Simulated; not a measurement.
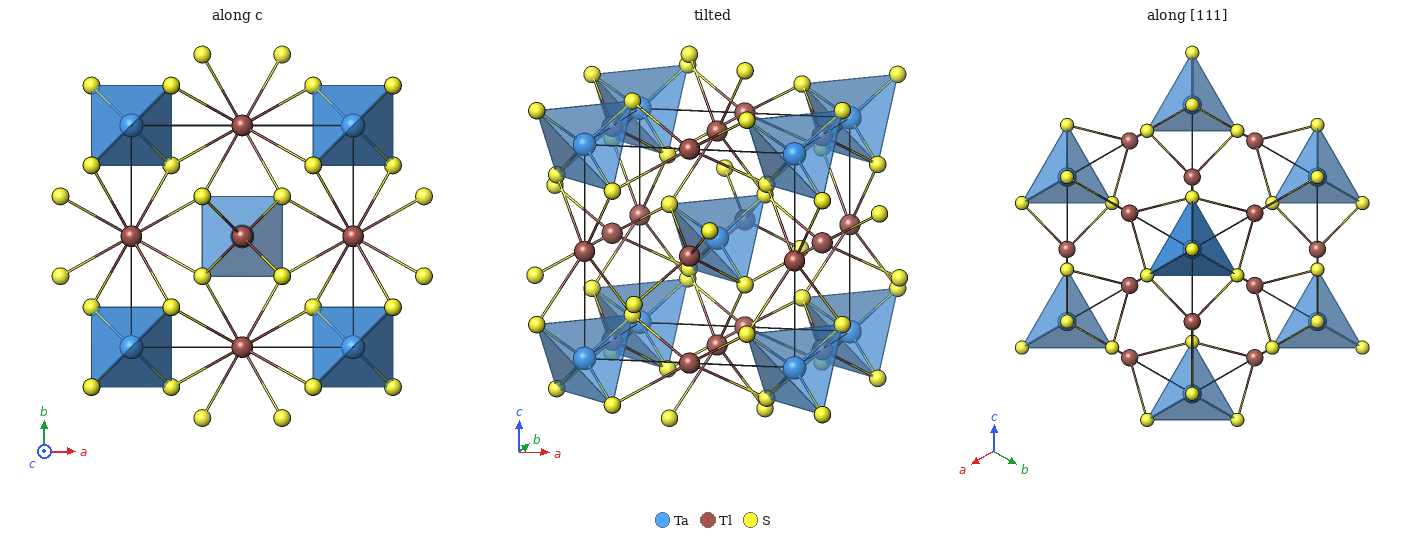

Polyhedral drawing of the structure, looking along the c axis, slightly off an axis and along [111]. One conventional unit cell is framed, with atoms on its boundary repeated. Some atoms of the next cells are drawn as well.

Cell parameters: a = 7.92 Å, b = 7.92 Å, c = 7.92 Å, α = 90.00°, β = 90.00°, γ = 90.00°.

Bonds shown: S–Ta up to 3.11 Å, S–Tl up to 3.25 Å (cut-off distances).

The composition is TaTl3S4.

What are the crystal system and the lattice centring?

Body-centred cubic.

Name the space group.

I-43m (No. 217), with Ta on 2a, Tl on 6b and S on 8c.

The model was built from a structure as deposited in the Crystallography Open Database. Later steps of the study changed the cell or its atoms. It was set up as input for a calculation with the program.

Time and hardware: the PBE+D3(BJ) dynamics run behind this (16 atoms in its input) was stopped at its time limit after 2.5 min of wall time on 4 threads (processor not recorded). The program was a development build.
